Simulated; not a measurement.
# Run report: Bi$_{2}$S$_{3}$, band-structure calculation (part 1 of 2)

System: Bi$_{2}$S$_{3}$ (Pnma, 20 atoms in the cell).
Method: DFT PBE, spin-orbit coupling, plane waves, PAW.

The structure derives from an entry of the Crystallography Open Database.

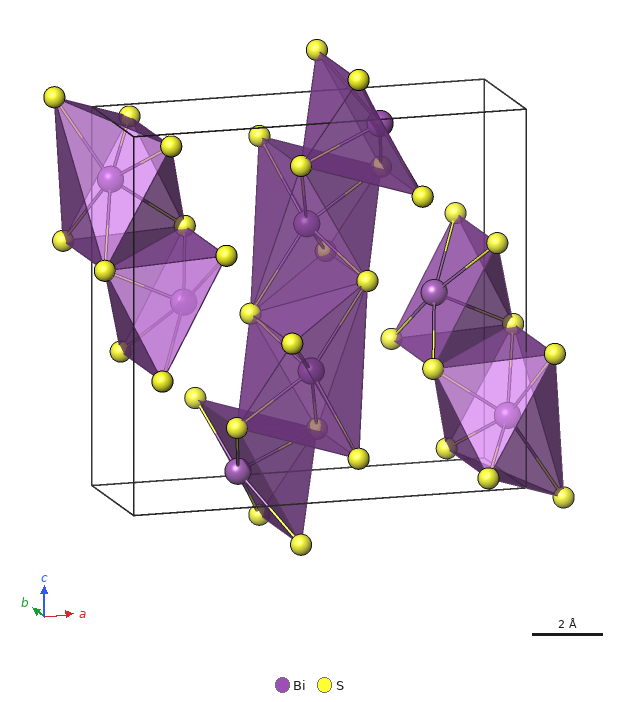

Figure 1. The structure (polyhedral view of the cell of the calculation, seen slightly off an axis; polyhedra are completed across the faces of the cell). An atom can appear more than once, as a periodic image.

The input:
```yaml
crystal:
  lattice:
    - [11.83831092, 0.0, 0.0]
    - [0.0, 4.019180124, 0.0]
    - [0.0, 0.0, 11.1904438252]
  atoms:
    - { symbol: Bi, position: [0.4790570461, 0.25, 0.3269185052] }
    - { symbol: Bi, position: [0.0209429539, 0.75, 0.8269185052] }
    - { symbol: Bi, position: [0.9790570461, 0.25, 0.1730814948] }
    - { symbol: Bi, position: [0.5209429539, 0.75, 0.6730814948] }
    - { symbol: Bi, position: [0.3456712356, 0.75, 0.0323537561] }
    - { symbol: Bi, position: [0.1543287644, 0.25, 0.5323537561] }
    - { symbol: Bi, position: [0.8456712356, 0.75, 0.4676462439] }
    - { symbol: Bi, position: [0.6543287644, 0.25, 0.9676462439] }
    - { symbol: S, position: [0.290003, 0.25, 0.1902382888] }
    - { symbol: S, position: [0.209997, 0.75, 0.6902382888] }
    - { symbol: S, position: [0.790003, 0.25, 0.3097617112] }
    - { symbol: S, position: [0.709997, 0.75, 0.8097617112] }
    - { symbol: S, position: [0.5468040116, 0.75, 0.1298967559] }
    - { symbol: S, position: [0.9531959884, 0.25, 0.6298967559] }
    - { symbol: S, position: [0.0468040116, 0.75, 0.3701032441] }
    - { symbol: S, position: [0.4531959884, 0.25, 0.8701032441] }
    - { symbol: S, position: [0.3776326107, 0.75, 0.4460473] }
    - { symbol: S, position: [0.1223673893, 0.25, 0.9460473] }
    - { symbol: S, position: [0.8776326107, 0.75, 0.0539527] }
    - { symbol: S, position: [0.6223673893, 0.25, 0.5539527] }
basis:
  ecutwfc: 420
kpoints:
  mp_grid: { grid: [4, 8, 4] }
  band_path:
    path:
      - [[0.0, 0.0, 0.0], [0.5, 0.0, 0.0], [0.5, 0.5, 0.0], [0.0, 0.5, 0.0], [0.0, 0.0, 0.0], [0.0, 0.0, 0.5], [0.5, 0.0, 0.5], [0.5, 0.5, 0.5], [0.0, 0.5, 0.5], [0.0, 0.0, 0.5]]
      - [[0.5, 0.0, 0.0], [0.5, 0.0, 0.5]]
      - [[0.0, 0.5, 0.0], [0.0, 0.5, 0.5]]
      - [[0.5, 0.5, 0.0], [0.5, 0.5, 0.5]]
    npoints: 10
hamiltonian:
  xc: pbe
scf:
  occupations: { method: gaussian, width: 0.02 }
output:
  forces: true
  stress: true
  eigenvalues: true
  populations: true
  dos: { projected: true, de: 0.02 }
  bader: false
magnetization:
  noncollinear: true
  spin_orbit: true
```

Hardware: 8 threads of Intel Xeon @ 2.50GHz (Skylake/Cascade Lake), 189 GiB of memory available, shared host.

Run as:
```bash
dft run input.yaml --threads 8 --pin off --max-ram 22528MiB --backend cpu --events-out ev --progress --plain --runs-dir out
```

What the program printed:
```
Engine: dft, x86_64-unknown-linux-gnu
Pseudopotentials: kind: paw_fr
Pseudopotential: Bi, paw_fr, valence charge 15, recommended cutoff 420 eV (normal), Bi.paw#standard-fr
Pseudopotential: S, paw_fr, valence charge 6, recommended cutoff 420 eV (normal), S.paw#standard-fr
Functional definition: PBE
  parameter kappa = 0.804
  parameter beta = 0.06672455060314922
  exchange = pbe_x(kappa = kappa, mu = beta*pi^2/3)
  correlation = pbe_c(beta = beta)
non-collinear run that drives no moment, with spin-orbit: no starting moment large enough to seed its density (crystal.atoms[].spin), no starting occupations that ask for one, no magnetisation constraint and no magnetic field, so the semilocal B_xc is pinned to zero
Crystal: 20 atoms, lattice volume = 532.445 Å³
Basis set: ecut = 420 eV, 10375 PW (Γ), exchange–correlation on 160×54×150 points (8 copies of the dense FFT grid, shifted against one another)
Bands: 232, of which v1, the nominal top of the filled ones, is band 192 counted from 1 (191 counted from 0)
Symmetry: 8 space group operations + 8 with time reversal
Magnetic group: BNS 62.442 (UNI 540), of the structure as read, at distance tolerance 8.1e-5 Å
k-points: 45 of 128
Projection manifold: j_resolved (fully-relativistic pseudo-atomic orbitals)
Non-local potential: Bi, projectors of the file, l = 0: 2, l = 1: 4, l = 2: 4, l = 3: 4
Non-local potential: S, projectors of the file, l = 0: 2, l = 1: 4, l = 2: 4
PAW form: soft (Blöchl's): semilocal exchange-correlation on the pseudo side does not see the compensation charge
PAW one-centre angular grid: Bi, 590 points (default); XC on 96 Gauss nodes
PAW one-centre angular grid: S, 110 points (default); XC on 64 Gauss nodes
Initial density: superposition of atomic densities (chi_scale 0.1, normalization cell, long waves kept (reshape's long-wave potential 0.02 eV rms))
Initial wavefunctions: pseudopotential atomic-orbital guess
Functional: x = pbe(κ = 0.804, μ = 0.2195149727645171), c = pbe(β = 0.06672455060314922)
SCF iter   1: F=—  HF=-110338.245973 eV  |F-HF|=—  |Δ(HF+E_count)|=         —  Δρ=2.72e-2  dr2=5.55e0  dr2_m=0.00e0 (ungated)  ethr=3.10e-3  |M|=0.00e0 ∫|m|=0.00e0 μB  |m|>n=0.0e0 m-floor=0.0e0 τ_xc=0.0e0  β_m=0.30  ⟨swp⟩=6.0  Hψ=24656  notcnv=0  defer=128
preconditioner: auto → Resta (q_TF=auto, 2.302 Å⁻¹)  ε∞=5.0  [insulator: Δε(μ)=1.220 eV  Ē_g=8.506 eV  σ=0.020 eV  W_gap=1.00  n_scr=118 (ndim 8)  ℏωp=17.0 eV  f_vac=0.007  D(μ)=0.00/eV (n_scr^D=0)  ε∞_Penn≈5.0]
spin=Noncollinear: Resta preconditioning applied to the charge; magnetization (m_x, m_y, m_z) channels mix plain (no charge-response kernel on spin).
SCF iter   2: F=—  HF=-110337.411717 eV  |F-HF|=—  |Δ(HF+E_count)|=   8.34e-1  Δρ=1.84e-2  dr2=2.22e0  dr2_m=0.00e0 (ungated)  ethr=2.89e-3  |M|=0.00e0 ∫|m|=0.00e0 μB  |m|>n=0.0e0 m-floor=0.0e0 τ_xc=0.0e0  β_m=0.55  ⟨swp⟩=1.0  Hψ=6030  notcnv=0  defer=594
SCF iter   3: F=—  HF=-110337.047135 eV  |F-HF|=—  |Δ(HF+E_count)|=   3.65e-1  Δρ=4.80e-3  dr2=1.16e-1  dr2_m=0.00e0 (ungated)  ethr=1.16e-3  |M|=0.00e0 ∫|m|=0.00e0 μB  |m|>n=0.0e0 m-floor=0.0e0 τ_xc=0.0e0  β_m=0.73  ⟨swp⟩=2.0  Hψ=6210  notcnv=0  defer=1530
SCF iter   4: F=—  HF=-110337.075243 eV  |F-HF|=—  |Δ(HF+E_count)|=   2.81e-2  Δρ=8.98e-4  dr2=6.00e-3  dr2_m=0.00e0 (ungated)  ethr=6.05e-5  |M|=0.00e0 ∫|m|=0.00e0 μB  |m|>n=0.0e0 m-floor=0.0e0 τ_xc=0.0e0  β_m=0.87  ⟨swp⟩=2.0  Hψ=6647  notcnv=0  defer=1530
SCF iter   5: F=—  HF=-110337.081393 eV  |F-HF|=—  |Δ(HF+E_count)|=   6.15e-3  Δρ=3.71e-4  dr2=1.67e-3  dr2_m=0.00e0 (ungated)  ethr=3.13e-6  |M|=0.00e0 ∫|m|=0.00e0 μB  |m|>n=0.0e0 m-floor=0.0e0 τ_xc=0.0e0  β_m=0.88  ⟨swp⟩=2.0  Hψ=7067  notcnv=0  defer=1530
SCF iter   6: F=—  HF=-110337.082313 eV  |F-HF|=—  |Δ(HF+E_count)|=   9.20e-4  Δρ=1.73e-4  dr2=3.91e-4  dr2_m=0.00e0 (ungated)  ethr=8.68e-7  |M|=0.00e0 ∫|m|=0.00e0 μB  |m|>n=0.0e0 m-floor=0.0e0 τ_xc=0.0e0  β_m=0.88  ⟨swp⟩=2.0  Hψ=6448  notcnv=0  defer=1530
SCF iter   7: F=—  HF=-110337.082577 eV  |F-HF|=—  |Δ(HF+E_count)|=   2.64e-4  Δρ=4.99e-5  dr2=2.43e-5  dr2_m=0.00e0 (ungated)  ethr=2.04e-7  |M|=0.00e0 ∫|m|=0.00e0 μB  |m|>n=0.0e0 m-floor=0.0e0 τ_xc=0.0e0  β_m=0.94  ⟨swp⟩=2.0  Hψ=6235  notcnv=0  defer=1530
SCF iter   8: F=—  HF=-110337.082541 eV  |F-HF|=—  |Δ(HF+E_count)|=   3.63e-5  Δρ=2.05e-5  dr2=5.32e-6  dr2_m=0.00e0 (ungated)  ethr=1.26e-8  |M|=0.00e0 ∫|m|=0.00e0 μB  |m|>n=0.0e0 m-floor=0.0e0 τ_xc=0.0e0  β_m=0.89  ⟨swp⟩=2.0  Hψ=7698  notcnv=0  defer=1530
SCF iter   9: F=—  HF=-110337.082544 eV  |F-HF|=—  |Δ(HF+E_count)|=   2.64e-6  Δρ=6.83e-6  dr2=4.33e-7  dr2_m=0.00e0 (ungated)  ethr=2.77e-9  |M|=0.00e0 ∫|m|=0.00e0 μB  |m|>n=0.0e0 m-floor=0.0e0 τ_xc=0.0e0  β_m=0.89  ⟨swp⟩=2.0  Hψ=6665  notcnv=0  defer=1530
SCF iter  10: F=-110337.082544 eV  HF=-110337.082544 eV  |F-HF|=3.34e-8  |Δ(HF+E_count)|=   2.95e-7  Δρ=1.99e-6  dr2=3.23e-8  dr2_m=0.00e0 (ungated)  ethr=5.21e-11  |M|=0.00e0 ∫|m|=0.00e0 μB  |m|>n=0.0e0 m-floor=0.0e0 τ_xc=0.0e0  ⟨swp⟩=11.2  Hψ=27239  notcnv=0
SCF 1 converged in 10 iterations: F = -110337.082544 eV  dr2 = 3.23e-8
  greatest PAW one-centre occupation: 0.989 electrons in one spin orbital (limit 2), on the Bi atom at site 5 (counted from 0), in its partial waves of l = 2
```

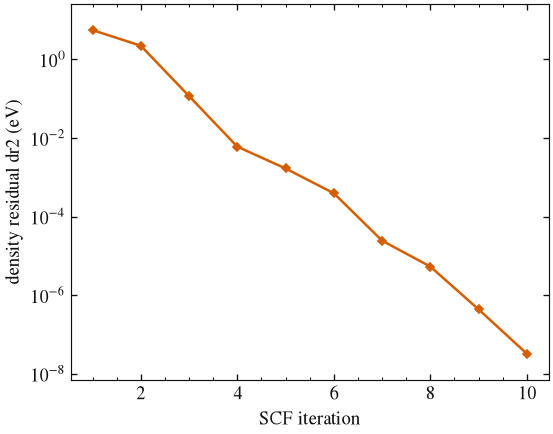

Figure 2. Convergence of the self-consistent field: density residual dr2 against the SCF iteration. The residual falls at every step.

```
NSCF: frozen V_eff on 124 k-points
SCF converged after 10 iterations
Magnetization: |M| = 0.0000 μB,  M = (+0.0000, +0.0000, +0.0000) μB
Absolute magnetization: 0.0000 μB (∫|m|)
  site 0: m = (+0.0000, +0.0000, +0.0000) μB, |m| = 0.0000 μB  (R = 1.11 Å)
  site 1: m = (+0.0000, +0.0000, +0.0000) μB, |m| = 0.0000 μB  (R = 1.11 Å)
  site 2: m = (+0.0000, +0.0000, +0.0000) μB, |m| = 0.0000 μB  (R = 1.11 Å)
  site 3: m = (+0.0000, +0.0000, +0.0000) μB, |m| = 0.0000 μB  (R = 1.11 Å)
  site 4: m = (+0.0000, +0.0000, +0.0000) μB, |m| = 0.0000 μB  (R = 1.08 Å)
  site 5: m = (+0.0000, +0.0000, +0.0000) μB, |m| = 0.0000 μB  (R = 1.08 Å)
  site 6: m = (+0.0000, +0.0000, +0.0000) μB, |m| = 0.0000 μB  (R = 1.08 Å)
  site 7: m = (+0.0000, +0.0000, +0.0000) μB, |m| = 0.0000 μB  (R = 1.08 Å)
  site 8: m = (+0.0000, +0.0000, +0.0000) μB, |m| = 0.0000 μB  (R = 1.12 Å)
  site 9: m = (+0.0000, +0.0000, +0.0000) μB, |m| = 0.0000 μB  (R = 1.12 Å)
  site 10: m = (+0.0000, +0.0000, +0.0000) μB, |m| = 0.0000 μB  (R = 1.12 Å)
  site 11: m = (+0.0000, +0.0000, +0.0000) μB, |m| = 0.0000 μB  (R = 1.12 Å)
  site 12: m = (+0.0000, +0.0000, +0.0000) μB, |m| = 0.0000 μB  (R = 1.08 Å)
  site 13: m = (+0.0000, +0.0000, +0.0000) μB, |m| = 0.0000 μB  (R = 1.08 Å)
  site 14: m = (+0.0000, +0.0000, +0.0000) μB, |m| = 0.0000 μB  (R = 1.08 Å)
  site 15: m = (+0.0000, +0.0000, +0.0000) μB, |m| = 0.0000 μB  (R = 1.08 Å)
  site 16: m = (+0.0000, +0.0000, +0.0000) μB, |m| = 0.0000 μB  (R = 1.11 Å)
  site 17: m = (+0.0000, +0.0000, +0.0000) μB, |m| = 0.0000 μB  (R = 1.11 Å)
  site 18: m = (+0.0000, +0.0000, +0.0000) μB, |m| = 0.0000 μB  (R = 1.11 Å)
  site 19: m = (+0.0000, +0.0000, +0.0000) μB, |m| = 0.0000 μB  (R = 1.11 Å)
Free energy (F): -110337.082544 eV
Harris-Foulkes:  -110337.082544 eV  (|F-HF|=3.34e-8)
Internal energy: -110337.082544 eV  (E = F + TS)
E sigma→0 (E₀):  -110337.082544 eV
Fermi energy:    7.361221 eV
--- Per-component energies (eV) ---
  E_band       = -1029.211551
  E_kinetic    = 3687.017040
  E_local      = -15016.943007  (includes V_loc(G=0)·N_el)
  E_nonlocal   = 4847.307195
  E_hartree    = 5005.626851
  E_xc         = -2378.411885
  E_vxc        = -2202.862137  (∫ρ·V_xc dr)
  E_paw        = -92846.793381  (= ΣΔE_a)
  E_vpaw       = -2354.986554  (= ΣTr[D̂ρ^β])
  E_aug_tail   = -0.002947  (compensation charges beyond the density's cutoff)
  E_ewald      = -13634.882411
  E_smearing   = -0.000000  (= −TS)
  E_closure    = 0.000000  (closes the sum)
  Σ components = -110337.082544   (vs F -110337.082544, Δ=0.00e0)
--- Forces (eV/Å), atoms counted from 1 ---
  atom   1  Bi    -0.00041604    -0.00000000    -0.00300272
  atom   2  Bi     0.00041604     0.00000000    -0.00300272
  atom   3  Bi    -0.00041604     0.00000000     0.00300272
  atom   4  Bi     0.00041604     0.00000000     0.00300272
  atom   5  Bi     0.05155883     0.00000000    -0.00124019
  atom   6  Bi    -0.05155883     0.00000000    -0.00124019
  atom   7  Bi     0.05155883     0.00000000     0.00124019
  atom   8  Bi    -0.05155883     0.00000000     0.00124019
  atom   9  S     -0.04378609     0.00000000     0.03918986
  atom  10  S      0.04378609     0.00000000     0.03918986
  atom  11  S     -0.04378609     0.00000000    -0.03918986
  atom  12  S      0.04378609     0.00000000    -0.03918986
  atom  13  S     -0.01898153     0.00000000    -0.01591410
  atom  14  S      0.01898153     0.00000000    -0.01591410
  atom  15  S     -0.01898153     0.00000000     0.01591410
  atom  16  S      0.01898153     0.00000000     0.01591410
  atom  17  S     -0.04600995     0.00000000    -0.01465431
  atom  18  S      0.04600995     0.00000000    -0.01465431
  atom  19  S     -0.04600995     0.00000000     0.01465431
  atom  20  S      0.04600995     0.00000000     0.01465431
  max |Σ_I F_I| component: 1.39e-17 eV/Å
--- Stress (GPa, compression-positive) ---
        0.309302       0.000000       0.000000
        0.000000       0.517988       0.000000
        0.000000       0.000000       0.504002
  P = ⅓ Tr σ = 0.4438 GPa (4.438 kbar)
--- Band table (eV; the first three rows and the last of 45) ---
```
